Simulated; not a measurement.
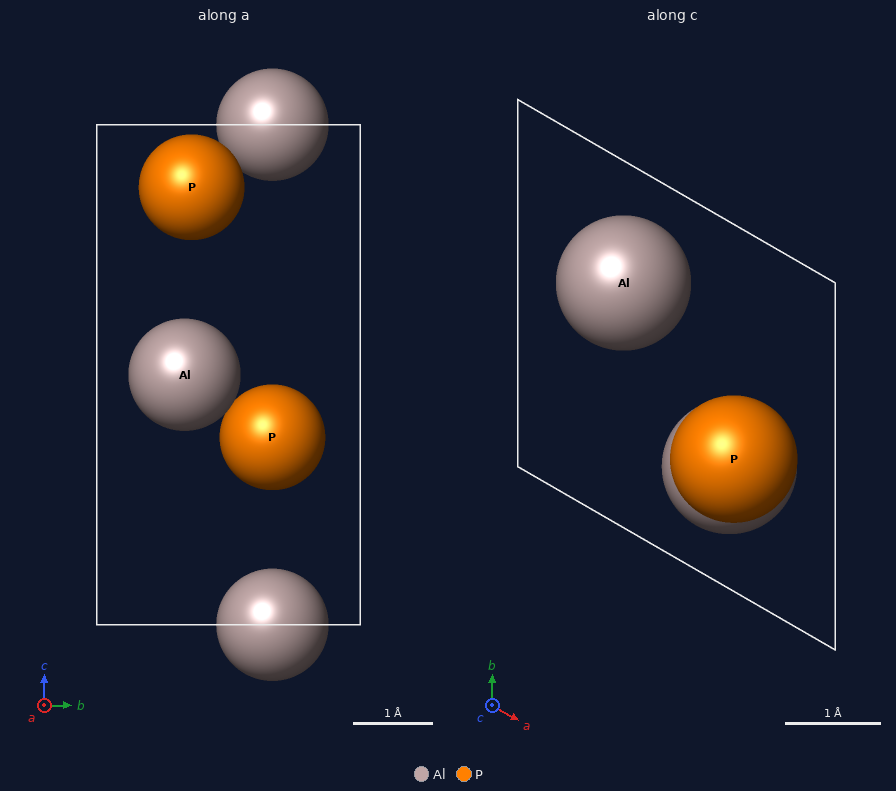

A spheres-only rendering, viewed along the a axis and along the c axis. One simulation cell is framed, with atoms on its boundary repeated.

The input:
```yaml
crystal:
  lattice:
    - [3.8634827889, 0.0, 0.0]
    - [-1.9317413945, 3.3458742423, 0.0]
    - [0.0, 0.0, 6.34144315]
  atoms:
    - { symbol: Al, position: [0.33333333, 0.66666667, 6.9e-05] }
    - { symbol: Al, position: [0.66666667, 0.33333333, 0.500069] }
    - { symbol: P, position: [0.33333333, 0.66666667, 0.374931] }
    - { symbol: P, position: [0.6801160697, 0.3602321294, 0.874931] }
basis:
  ecutwfc: 420
kpoints:
  mp_grid: { grid: [9, 9, 4] }
hamiltonian:
  xc: pbesol
scf:
  occupations: { method: gaussian, width: 0.02 }
output:
  forces: true
  stress: true
  eigenvalues: true
```
Run as:
```sh
dft run input.yaml --threads 1 --pin off --max-ram 1331MiB --backend cpu --events-out ev --progress --plain --runs-dir out
```

Electronic-structure method: unnamed code, DFT PBEsol, scalar-relativistic, plane waves, PAW. Parameters: E_cut = 420 eV, a 9×9×4 sampling of the Brillouin zone, Gaussian smearing of 0.02 eV, no spin polarisation.

Question: Does it come out as a metal, or with a gap?

Answer: A semiconductor at this level, with a gap of 1.73 eV on the k-mesh (the true edges may lie between mesh points, so the gap can be somewhat smaller).

Question: What is the computed pressure?

Answer: The computed pressure is 0.0 GPa, close to zero. The stress isn't hydrostatic: its largest component is 1.4 GPa in size.

The structure comes from a structure listed in the Materials Project. The cell was then strained or its atoms displaced on purpose. The program was used for an electronic-structure calculation on it.

At this level of theory the cell isn't at rest (forces up to 0.8 eV/Å), so its distances can differ from those at equilibrium, the more so the softer the solid.

The PBEsol single point behind this (4 atoms in its input) took 15 s on one thread (processor not recorded). The program was a development build.
